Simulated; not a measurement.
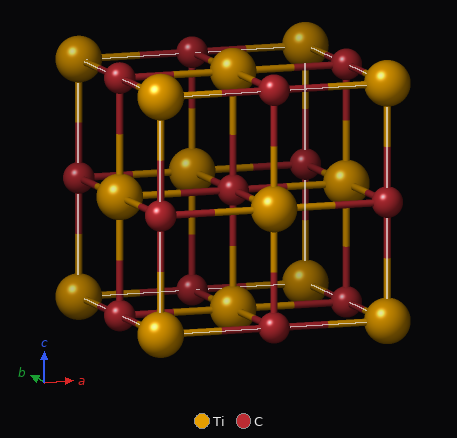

Ball-and-stick drawing of the structure, looking slightly off an axis. The edges of the conventional unit cell are marked.

Unit-cell dimensions: a = 4.29 Å, b = 4.29 Å, c = 4.29 Å, α = 90.00°, β = 90.00°, γ = 90.00°.

**What is the formula unit?**

TiC. The cell holds 4 Ti, 4 C, counting shared atoms by their share.

**Which space group does it belong to?**

Fm-3m (No. 225), with Ti on 4a and C on 4b.

**What are the neighbours of C?**

Six Ti in an octahedral arrangement at about 2.1 Å.

The model was built from a structure as deposited in the Crystallography Open Database. Earlier steps of the study may have refined or changed the cell and positions. It went into a calculation with the program.

Cost: the PBEsol single point behind this (2 atoms in its input) took 64 s on one thread of Intel Xeon Platinum 8488C (Sapphire Rapids), with a peak memory of 0.71 GiB. The host was shared with other jobs. The program was a development build.
